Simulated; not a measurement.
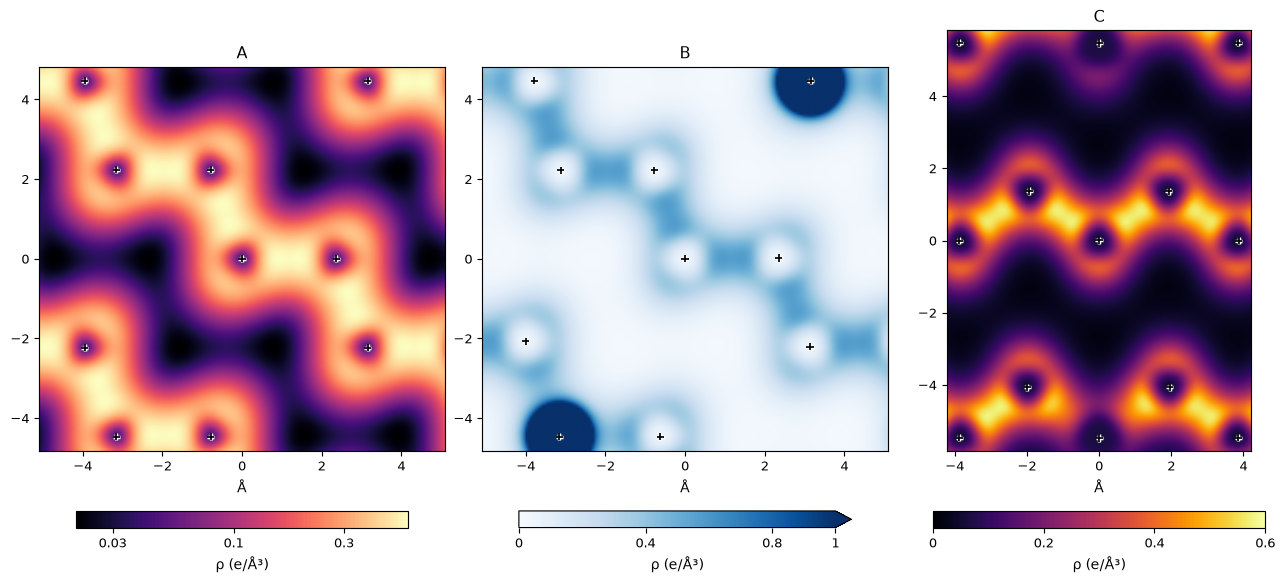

The valence pseudo-density of 3 systems, each on a plane through atoms (crosses mark nuclei in the plane).

The calculation used DFT PBE, scalar-relativistic, plane waves, PAW.

System 1: InSi31 (cell with a defect), the (100) plane of the calculation cell. The program warned that a starting moment wasn't kept; spin-polarised, but the moments vanished.

```
In Si
1.0
     5.47009   -5.47009    5.47009
    -5.47009    5.47009    5.47009
    -5.47009   -5.47009   -5.47009
In Si
1 31
Direct
  0.25034 0.99953 0.99970
  0.50335 0.99946 0.74839
  0.75024 0.99951 0.49985
  0.99877 0.25282 0.99991
  0.25019 0.25246 0.74840
  0.99883 0.99959 0.25299
  0.75033 0.49950 0.99991
  0.50183 0.25103 0.50435
  0.75494 0.25087 0.25127
  0.99720 0.49487 0.74679
  0.50353 0.74796 0.99986
  0.25022 0.49948 0.49988
  0.74570 0.74647 0.74677
  0.50173 0.50403 0.25131
  0.99733 0.74654 0.49532
  0.25024 0.74799 0.25284
  0.25019 0.99945 0.26740
  0.51782 0.99935 0.99990
  0.75218 0.99962 0.74857
  0.00359 0.25087 0.25118
  0.25001 0.26693 0.99990
  0.99887 0.99947 0.50173
  0.74843 0.49754 0.24675
  0.50155 0.25075 0.75302
  0.74841 0.24624 0.49788
  0.99886 0.50143 0.99983
  0.50163 0.75271 0.25117
  0.25030 0.50134 0.74857
  0.75223 0.74808 0.99991
  0.49698 0.49766 0.49799
  0.98252 0.73167 0.73210
  0.25029 0.74815 0.50173
```

System 2: Si, the (010) plane of the calculation cell. Space group Fd-3m; a structure from a database of computed crystals, not necessarily the ambient phase.

System 3: AlSi15 (cell with a defect), the (101̄) plane of the calculation cell. Spin-polarised.

### Match each panel to its system.

Panel A is system 2, Si: the plane holds Si. Si–Si (2.37 Å): ρ at the midpoint is about 0.56 e/Å³. Panel B is system 1, InSi31: the plane holds In and Si. Si–Si (2.34 Å): the density is about 0.57 e/Å³ at the midpoint. Panel C is system 3, AlSi15: the plane holds Al and Si. Si–Si (2.35 Å): the density is about 0.57 e/Å³ at the midpoint.

Wall-clock times: PBE single point (32 atoms), 14 s; PBE relaxation (2 runs, 16 to 32 atoms), 1.7 to 10 min each. They ran on 4 threads of Intel Xeon at 2.1 GHz (Emerald Rapids). Launch command: `dft run input.yaml --threads 4 --pin off --max-ram 8192MiB --backend cpu --events-out ev --progress --plain --runs-dir out`. The times give a sense of scale, and aren't a controlled comparison. The hosts were shared, so the times are rough. The program was a development build.
